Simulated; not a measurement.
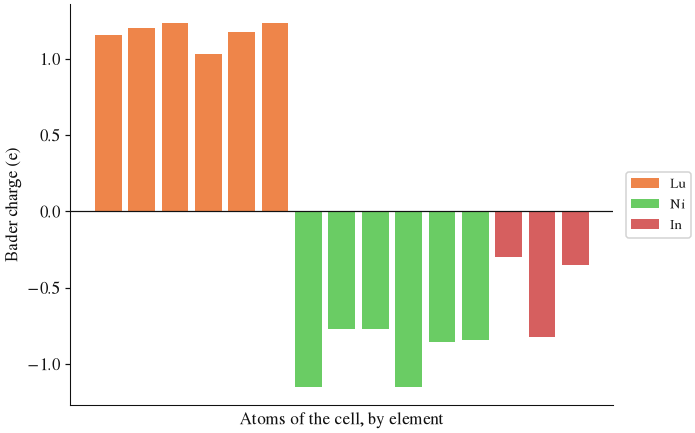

Bader charges of the atoms (positive: electrons lost).

Input of the run:

```
crystal:
  lattice:
    - [6.6518600642, 0.0, 0.0]
    - [0.0, 6.6518600642, 0.0]
    - [0.0, 0.0, 6.6518600642]
  atoms:
    - { symbol: In, position: [0.2022869658, 0.9487171591, 0.631705235] }
    - { symbol: In, position: [0.5147617979, 0.4470537535, 0.1528971212] }
    - { symbol: In, position: [0.7516355754, 0.0529900919, 0.4646449411] }
    - { symbol: Lu, position: [0.5559123769, 0.1903151511, 0.8156469567] }
    - { symbol: Lu, position: [0.5829244533, 0.685695201, 0.7609567676] }
    - { symbol: Lu, position: [0.0498338319, 0.3641509726, 0.2494562572] }
    - { symbol: Lu, position: [0.8352078693, 0.7735849437, 0.1551068827] }
    - { symbol: Lu, position: [0.3245917513, 0.8565677674, 0.205539423] }
    - { symbol: Lu, position: [0.0356371709, 0.3629552564, 0.7374424113] }
    - { symbol: Ni, position: [0.1333165589, 0.6958716985, 0.9163867518] }
    - { symbol: Ni, position: [0.9479218377, 0.6877557006, 0.5228188275] }
    - { symbol: Ni, position: [0.2970718721, 0.5597672939, 0.4994322783] }
    - { symbol: Ni, position: [0.8754225078, 0.9608273371, 0.8212724788] }
    - { symbol: Ni, position: [0.6786464004, 0.4327958127, 0.4928931081] }
    - { symbol: Ni, position: [0.3892298153, 0.2208308207, 0.4428336419] }
basis:
  ecutwfc: 420
kpoints:
  mp_grid: { grid: [2, 2, 2] }
hamiltonian:
  xc: pbesol
scf:
  occupations: { method: gaussian, width: 0.05 }
  n_extra_bands: 105
output:
  forces: true
  stress: true
  eigenvalues: true
  populations: true
  dos: { projected: true, de: 0.05 }
  bader: true
  write_density: true
  write_potential: true
  elf: true
  volumetric_format: npy
```

Run as:
```bash
dft run input.yaml --threads 8 --pin off --max-ram 14336MiB --backend cpu --events-out ev --progress --plain --runs-dir out
```

Question: Which way does charge flow, and how much?

Answer: The Bader charges are Lu from +1.03 to +1.24 e, In from −0.82 to −0.30 e and Ni from −1.15 to −0.77 e. Summed over the cell, Lu gives up most (7.0 e) and Ni takes most (5.6 e).

Question: Are all In atoms alike?

Answer: The charges of the In atoms differ by up to 0.52 e, so they sit on unlike sites.

The atoms aren't at rest in this cell (largest force 0.8 eV/Å), so the relaxed material can differ. Spin-orbit coupling is left out, which matters for Lu.

Time and hardware: the PBEsol single point behind this (15 atoms in its input) took 27 s (wall time) on 8 threads of Arm Neoverse V2, with a peak memory of 2.4 GiB. The host was shared, so the time is rough. The program was a development build.
